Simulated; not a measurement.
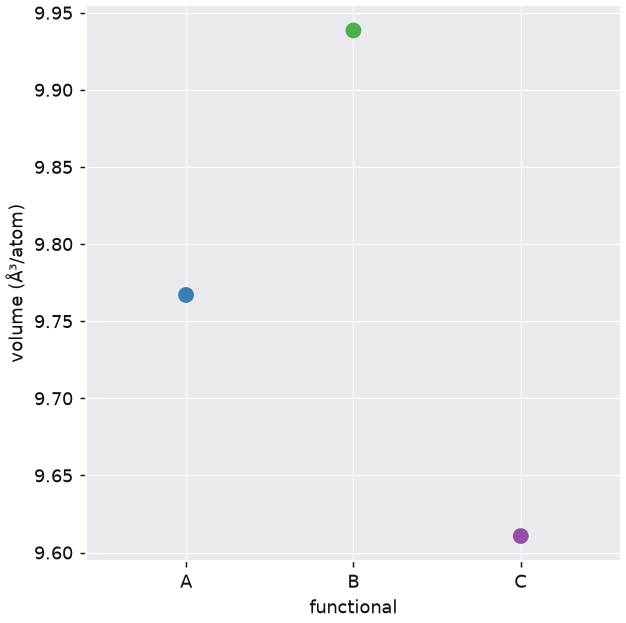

The figure shows the volume by functional for VO₂, space group P4_2/mnm (No. 136). The labels are replaced by letters. In alphabetical order the cases are: PBE; PBE+D3(BJ); PBEsol.

Starting cell:
```
V O
1.0
     4.53000    0.00000    0.00000
     0.00000    4.53000    0.00000
     0.00000    0.00000    2.86900
V O
2 4
Direct
  0.00000 0.00000 0.00000
  0.50000 0.50000 0.50000
  0.30500 0.30500 0.00000
  0.19500 0.80500 0.50000
  0.69500 0.69500 0.00000
  0.80500 0.19500 0.50000
```

Computed with an electronic-structure code: volume and cell lengths of one structure relaxed by several density functionals; plane waves with PAW datasets, Γ-centred k mesh. All runs: collinear spin. The state reached is ferromagnetic.

```csv
setting,value
occupations,Gaussian
smearing width,0.1 eV
```

The space group named is that of the starting cell.

### Which letter stands for which functional?

A: PBE+D3(BJ) (9.77 Å³/atom); B: PBE (9.94 Å³/atom); C: PBEsol (9.61 Å³/atom).

Keep in mind: another magnetic order may lie lower.

Timing: 3 of the runs behind this (inputs of 6 atoms) took 63 s to 3.2 min of wall time each, on 1 to 2 threads of Intel Xeon 6975P-C (Granite Rapids) or Intel Xeon Platinum 8488C (Sapphire Rapids). The hosts were shared, so the times are rough. The program was a development build.
